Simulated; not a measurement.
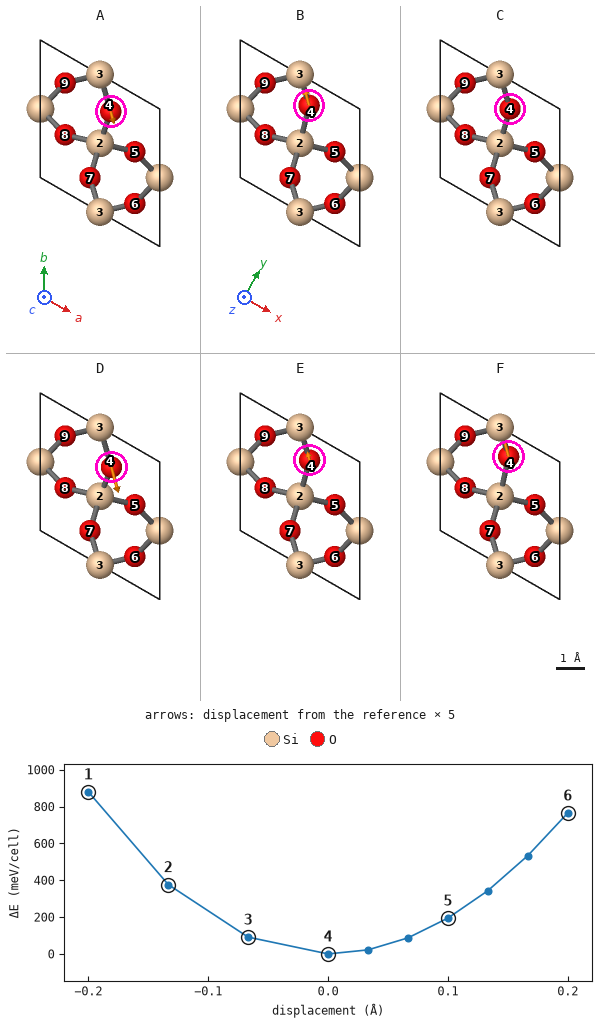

A crystal of SiO₂ (P6_422): an O atom (one in each cell of 9 atoms) is moved along Cartesian [1 -1 0], all else fixed. The frames are shuffled; the numbered points of the plot belong to them. Style: ball-and-stick. Shown: the cell of the calculation, along the c axis. The ringed atoms are those of the scanned coordinate. Orange arrows: displacements from the reference.

All numbers below come from an electronic-structure code, DFT LDA, scalar-relativistic, plane waves, PAW. Set-up: plane-wave cutoff 420 eV; k-point mesh 6 × 6 × 4; occupations gaussian; smearing width 0.05 eV; no spin polarisation. Energies (free energies at the smearing named) are counted from the relaxed crystal.

Q: Which frame belongs to which numbered point?

A: Point 1 is frame F (the displacement −0.20 Å, 880 meV/cell); 2 is frame B (the displacement −0.1333 Å, 376 meV/cell); 3 is frame E (the displacement −0.0667 Å, 91 meV/cell); 4 is frame C (the displacement 0.00 Å, 0 meV/cell); 5 is frame A (the displacement 0.10 Å, 194 meV/cell); 6 is frame D (the displacement 0.20 Å, 765 meV/cell). Of the computed points the lowest is at the displacement 0.00 Å, 0 meV/cell. A fit over the points gives a curvature at zero of about 40 eV/Å². The well is lopsided: at ±0.2000 Å the energy is 1.2 times higher on the negative side. At the highest point the shortest interatomic distance is 1.44 Å, against 1.60 Å in the reference. The distortion takes the space group from P6_422 to P1.

Run times: 10 of the runs behind this (LDA single point; inputs of 9 atoms) took 7.6 to 21 s of wall time each (median 9.4 s), on 2 threads of AMD EPYC (Zen 3) or virtual AMD Turin (Zen 5). Launch command: `dft run input.yaml --threads 2 --pin off --max-ram 5120MiB --backend cpu --events-out ev --progress --plain --runs-dir out`. The hosts were shared, and the program was a development build.
